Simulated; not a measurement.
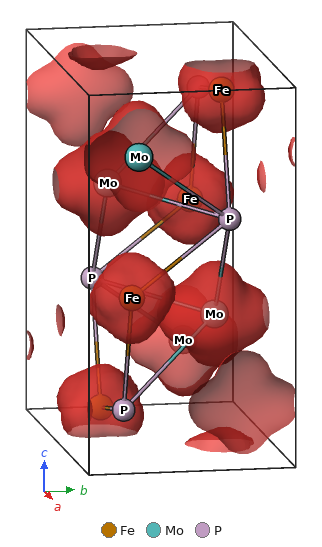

Figure 1: FeMoP. Density of the Kohn–Sham states from 0.0 to +1.2 eV about the Fermi level (the empty states just over the Fermi level), scaled to one electron a cell: red surface at 0.015 1/Å³, in the conventional cell seen slightly off an axis.

Space group Pnma; the calculation finds a residual pressure of about −8 GPa at this fixed cell; computed without spin polarisation. The cell comes from a database of computed structures, not from a measurement.

The calculation used DFT LDA, scalar-relativistic, plane waves, PAW.

In a PAW calculation such maps are meaningful between the atoms, not at the nuclei.

Input file:

```
crystal:
  lattice:
    - [5.88435711, 0.0, 0.0]
    - [0.0, 3.62898034, 0.0]
    - [0.0, 0.0, 6.67891595]
  atoms:
    - { symbol: Fe, position: [0.36075987, 0.25, 0.06273051] }
    - { symbol: Fe, position: [0.86075987, 0.25, 0.43726949] }
    - { symbol: Fe, position: [0.63924013, 0.75, 0.93726949] }
    - { symbol: Fe, position: [0.13924013, 0.75, 0.56273051] }
    - { symbol: Mo, position: [0.47317492, 0.25, 0.67270186] }
    - { symbol: Mo, position: [0.97317492, 0.25, 0.82729814] }
    - { symbol: Mo, position: [0.52682508, 0.75, 0.32729814] }
    - { symbol: Mo, position: [0.02682509, 0.75, 0.17270186] }
    - { symbol: P, position: [0.72931054, 0.25, 0.11944943] }
    - { symbol: P, position: [0.22931054, 0.25, 0.38055057] }
    - { symbol: P, position: [0.27068946, 0.75, 0.88055057] }
    - { symbol: P, position: [0.77068946, 0.75, 0.61944943] }
basis:
  ecutwfc: 500
  fft_grid_basis: typed
kpoints:
  mp_grid: { grid: [6, 10, 6] }
hamiltonian:
  xc: lda
  pseudopotentials: { kind: paw }
scf:
  occupations: { method: gaussian, width: 0.05 }
  n_extra_bands: 12
output:
  forces: true
  stress: false
  eigenvalues: true
  bader: false
  write_density: false
  volumetric_format: npy
  band_densities:
    - { e_range: [-0.25, 0.25] }
    - { e_range: [-1.2, 0.0] }
    - { e_range: [0.0, 1.2] }
    - { e_range: [-7.86, -5.23] }
    - { e_range: [-5.23, -2.61] }
    - { e_range: [-13.89, -11.54] }
  dos:
    e_range: [-30, 8]
    de: 0.02
    method: { smearing: { sigma: 0.03, scheme: gaussian } }
    projected: { site_lists: { Fe: [Fe], Mo: [Mo], P: [P] } }
checkpoint:
  read: start.run
  write: ck
  compress: false
  write_wavefunctions: false
  write_every: 100000
```

Run with:

```sh
dft run input.yaml --threads 4 --pin off --max-ram 8192MiB --backend cpu --events-out ev --progress --plain --runs-dir out
```

The picture shows the conventional cell (a = 5.88 Å, b = 3.63 Å, c = 6.68 Å, α = 90.00°, β = 90.00°, γ = 90.00°).

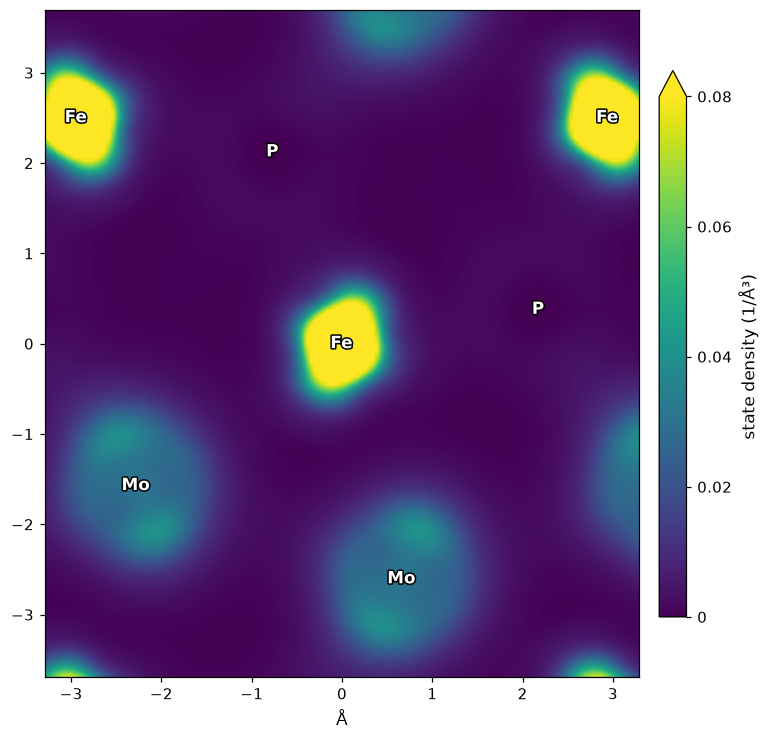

The same field as a map on the (010) plane of the conventional cell.

### What is the character of these states?

Projected on a minimal set of atomic orbitals (Löwdin), they are Mo 4d (50 %) and Fe 3d (40 %). In space (atomic cells sized by Bader volumes) the density divides as Mo about 45 %, Fe about 45 % and P about 10 %.

The run took 82 s on 4 threads of Arm Neoverse N1, on a shared host, peak memory 1.5 GiB.
